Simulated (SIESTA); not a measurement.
# Ni: 7 runs along one coordinate

System: Ni (Fm-3m, 1 atom in the cell).
Method: Kohn-Sham DFT of a periodic cell, LDA, PseudoDojo 0.4 standard, converted to PSML, spin-polarised (SIESTA 5.4.2).

The 7 runs differ only in the geometry, by an even scaling of the cell at fixed fractional positions. The structure derives from a Materials Project entry.

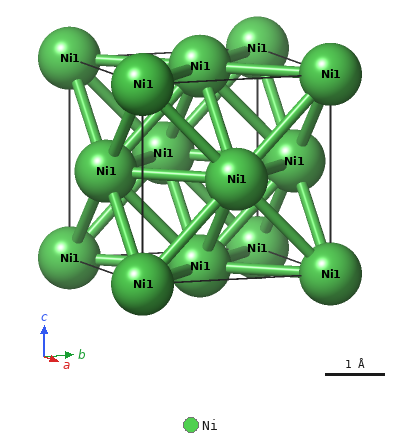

Figure 1. The structure of run 4 (ball-and-stick view of the cell 4 times as large as that of the calculation, set on its symmetry axes, seen slightly off an axis; atoms are numbered from 1 in the order of the input). An atom can appear more than once, as a periodic image.

## Input of run 4
```
SystemName                      Ni
SystemLabel                     Ni
NumberOfSpecies                 1
NumberOfAtoms                   1
%block ChemicalSpeciesLabel
  1  28 Ni
%endblock ChemicalSpeciesLabel

LatticeConstant                 1.0 Ang
%block LatticeVectors
     0.0000000000     1.7375729330     1.7375729330
     1.7375729330     0.0000000000     1.7375729330
     1.7375729330     1.7375729330     0.0000000000
%endblock LatticeVectors
AtomicCoordinatesFormat         Fractional
%block AtomicCoordinatesAndAtomicSpecies
     0.0000000000     0.0000000000     0.0000000000  1  Ni
%endblock AtomicCoordinatesAndAtomicSpecies

%block kgrid.MonkhorstPack
   13   0   0  0.0
    0  13   0  0.0
    0   0  13  0.0
%endblock kgrid.MonkhorstPack
XC.Functional                   LDA
XC.Authors                      PW92
PAO.BasisSize                   DZP
PAO.EnergyShift                 0.003 Ry
Mesh.Cutoff                     800 Ry
Spin                            polarized
%block DM.InitSpin
    1   1.000
%endblock DM.InitSpin
OccupationFunction              FD
ElectronicTemperature           0.05 eV
MaxSCFIterations                200
SCF.MustConverge                false
SCF.Mixer.Method                Pulay
SCF.Mixer.Weight                0.1
SCF.Mixer.History               10
SCF.DM.Tolerance                5.0e-05
SCF.H.Tolerance                 1.0e-03 eV
WriteForces                     true
Charge.Mulliken                 end
%block PAO.Basis
  Ni 5
  n=3 0 2
    2.442 0.000
  n=4 0 2
    7.025 0.000
  n=3 1 2
    2.721 0.000
  n=4 1 1
    7.025
  n=3 2 2
    4.458 0.000
%endblock PAO.Basis
```

Command:
```bash
siesta < Ni.fdf > Ni.out 2>&1
```

Lattice vectors (Å) and fractional positions of run 4:
```
   0.000000    1.737573    1.737573
   1.737573    0.000000    1.737573
   1.737573    1.737573    0.000000
Ni  0.000000  0.000000  0.000000
```

Run 2 differs from it as follows:
```diff
-     0.0000000000     1.7375729330     1.7375729330
-     1.7375729330     0.0000000000     1.7375729330
-     1.7375729330     1.7375729330     0.0000000000
+     0.0000000000     1.7140893390     1.7140893390
+     1.7140893390     0.0000000000     1.7140893390
+     1.7140893390     1.7140893390     0.0000000000
```

## Results, with one run withheld

```tsv
run	volume per atom (Å³)	free energy per atom, from the lowest run given (meV)	pressure (GPa)
1	9.862	0.00	4.91
2	10.072	?	?
3	10.282	2.30	−6.01
4	10.492	13.39	−10.62
5	10.702	30.04	−14.55
6	10.912	51.50	−18.14
7	11.122	77.39	−21.29
```

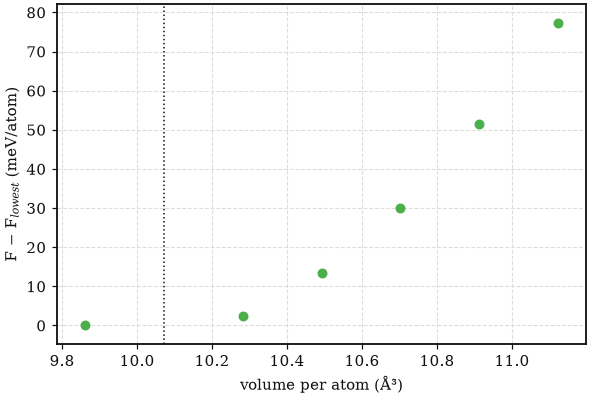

Figure 2. Free energy per atom of the runs given; the dotted line marks run 2.

Fit the runs given and predict run 2.

A cubic polynomial in V^(−2/3) (the Birch–Murnaghan form), fitted to the 6 runs given, misses them by at most 0.04 meV per atom. With x = V^(−2/3) − 0.20791 Å⁻², it reads F = 17.33 − 5592.9 x + 3.8632e+05 x² + 9.9864e+05 x³ (meV per atom). At run 2 it gives −2.43 meV per atom, and the run itself gives −2.30. The slope of the fit gives a pressure −dF/dV of −1.00 GPa there, and the run prints −1.08 GPa. The two needn't agree exactly: the fit is approximate, and the printed stress carries an error of its own. The fit has its minimum at 10.034 Å³ per atom, where V d²F/dV² gives 267 GPa: the bulk modulus at this level, since symmetry fixes the shape and the positions.

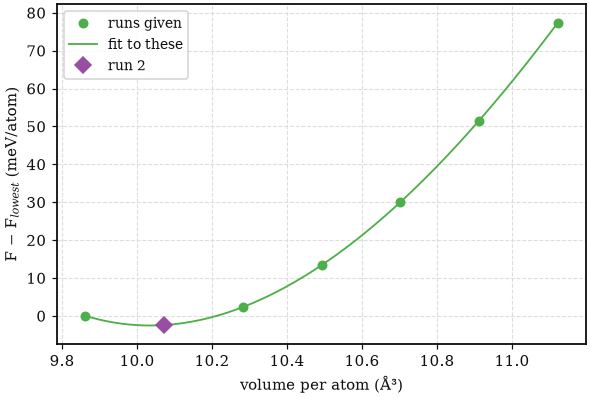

Figure 3. The fit and the withheld run.

## Some lines of the output (run 2)
```
[...]
outcell: Cell volume (Ang**3)        :     10.0723
stepf: Fermi-Dirac step function
siesta: Etot    =     -4560.819088
siesta: FreeEng =     -4560.830916
        iscf     Eharris(eV)        E_KS(eV)     FreeEng(eV)     dDmax    Ef(eV) dHmax(eV)
siesta: E_KS(eV) =            -4562.0478
siesta: E_KS - E_eggbox =     -4562.0478
siesta: Etot    =     -4562.047802
siesta: FreeEng =     -4562.060254
siesta:         Fermi =      -5.404664
siesta: Cell volume =         10.072340 Ang**3
    Orbital volume contribution        =           0.731524 eV
```

Notes: Points of doubt noted for this run: mulliken charges mean little with such far-reaching orbitals. With a small basis of atomic orbitals these values can differ much from converged plane-wave results.

Run times: 7 timed runs behind this (LDA single point) needed 46 to 62 s of wall time each (median 49 s), on one thread of Intel Xeon Platinum 8488C (Sapphire Rapids). The hosts were shared with other jobs, which can slow a run.
